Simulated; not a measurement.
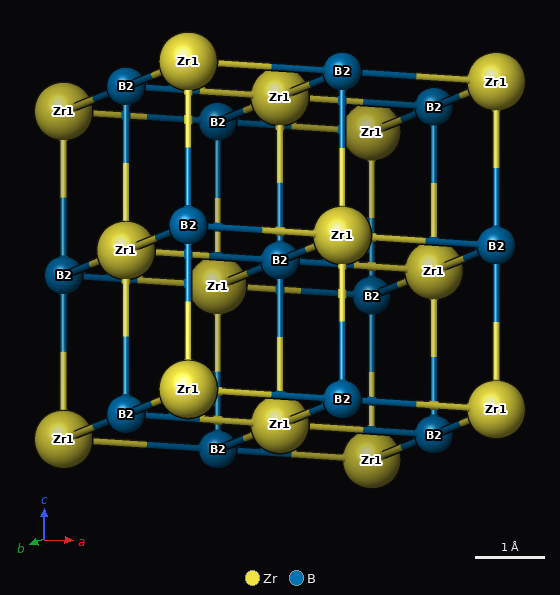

This is solid ZrB (set up in Fm-3m). The picture is a ball-and-stick view of the conventional cell (4 times the calculation's cell), seen from a free direction. Lengths and directions refer to the drawn axes.

Theory: DFT PBEsol, scalar-relativistic, plane waves, PAW. Settings: plane-wave cutoff 420 eV; k-point mesh 14 × 14 × 14; occupations gaussian; smearing width 0.1 eV; no spin polarisation.

Now this is done to it. All lengths are scaled by −3.1 % (volume −9.0 %), the atoms keeping their fractional coordinates. No relaxation follows.

The input:
```yaml
crystal:
  lattice:
    - [0.0, 2.3558650544, 2.3558650544]
    - [2.3558650544, 0.0, 2.3558650544]
    - [2.3558650544, 2.3558650544, 0.0]
  atoms:
    - { symbol: Zr, position: [0.0, 0.0, 0.0] }
    - { symbol: B, position: [0.5, 0.5, 0.5] }
basis:
  ecutwfc: 420
kpoints:
  mp_grid: { grid: [14, 14, 14] }
hamiltonian:
  xc: pbesol
scf:
  occupations: { method: gaussian, width: 0.1 }
output:
  forces: true
  stress: true
  eigenvalues: true
```

Launched with:
```bash
dft run input.yaml --threads 1 --pin off --max-ram 2560MiB --backend cpu --events-out ev --progress --plain --runs-dir out
```

Predict the response.

Near-neighbour distances before and after: B–Zr 2.431 → 2.356 Å. The space group stays Fm-3m (No. 225). The energy rises by 71.5 meV per atom. The pressure goes from 0.0 to 19.2 GPa. All forces vanish by symmetry.

The changed structure in the same view:

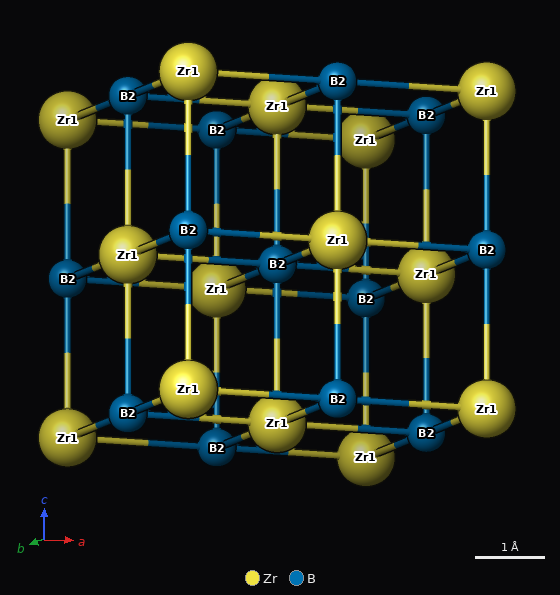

Time and hardware: of two timed runs behind this (PBEsol single point; inputs of 2 atoms), the shorter took 1.9 s of wall time and the longer 16 s, on one thread of Arm Neoverse V1. The hosts were shared, so the times are rough. The program was a development build.
